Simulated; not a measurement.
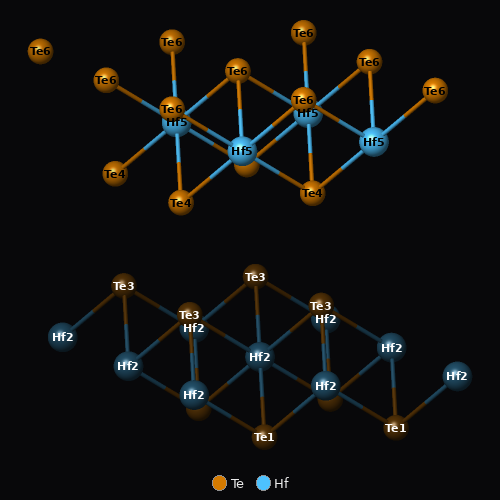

The system is a bilayer of two HfTe₂ sheets (1T type) (6 atoms in the cell); the picture shows the structure at the first grid point; the lower layer is drawn fainter. The upper layer of a bilayer is slid over the lower one; relaxed at each slide: nothing; the origin of the map has Te4 above Te3; the distance between the facing planes is held at 3.48 Å. Places are given modulo a cell vector. The map is drawn in real space over the plane of the slide. The grid has 6 × 6 points; 10 points were computed and 26 follow by symmetry. Energies: mJ/m², counted from the lowest grid point. At a held distance the lowest stacking need not be the one that binds best once the distance relaxes. Method: DFT PBE+D3(BJ), scalar-relativistic, plane waves, PAW. Settings: cutoff 420 eV, k-mesh 9×9×1, gaussian smearing 0.1 eV, no spin polarisation.

Its coordinates:

```xyz
6
Lattice="3.9029 0.0000 0.0000 -1.9514 3.3800 0.0000 0.0000 0.0000 24.6849" Properties=species:S:1:pos:R:3 pbc="T T T"
Te    1.9514    1.1267    4.5000
Hf    0.0000    0.0000    6.2962
Te    0.0000    2.2533    8.0924
Te    0.0000    2.2533   11.5724
Hf   -1.9514    1.1267   13.3687
Te   -1.9514    3.3800   15.1649
```

Range: slide of the upper layer along the first cell vector from 0.000 to 0.833; slide of the upper layer along the second cell vector from 0.000 to 0.833.

Question: Predict the map.

Answer: The lowest grid point is at (2/6, 4/6) of the cell vectors. A higher local minimum lies near (4/6, 2/6) of the cell vectors (30 mJ/m² above the lowest at that grid point). The highest grid point, (0/6, 0/6) of the cell vectors, lies 172 mJ/m² above the lowest. On the interpolated surface the easiest way out of the lowest well to the well at (4/6, 2/6) of the cell vectors passes a barrier of about 35 mJ/m². Facing atoms of the upper layer at the lowest point: Te above Te of a deeper plane, the Hf behind them above Hf; at the highest: Te above Te, the Hf behind them above Te.

```tsv
second ↓, first →	0/6	1/6	2/6	3/6	4/6	5/6
5/6	135	76	20	20	76	135
4/6	64	20	0	20	64	88
3/6	30	20	20	30	41	41
2/6	64	76	64	41	30	41
1/6	135	135	88	41	41	88
0/6	172	135	64	30	64	135
```

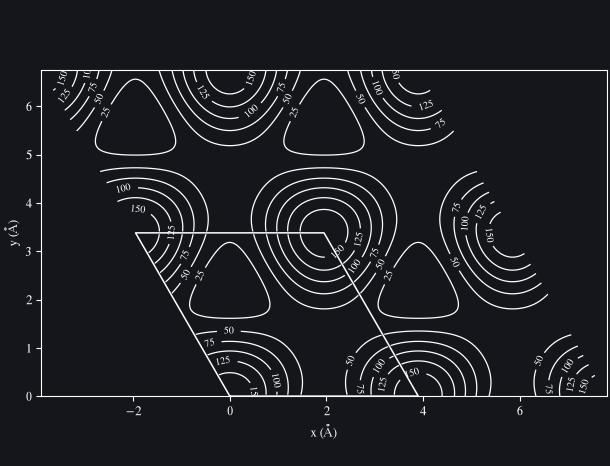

In the figure: contour lines labelled in mJ/m², the outline of one cell of the 2 × 2 shown. Between grid points the surface is interpolated.

Each point was launched as `dft run input.yaml --threads 1 --pin off --max-ram 3072MiB --backend cpu --events-out ev --progress --plain --runs-dir out`. The whole map (10 points run) took 11 min on 1 thread of Arm Neoverse V1, with other jobs on the host.
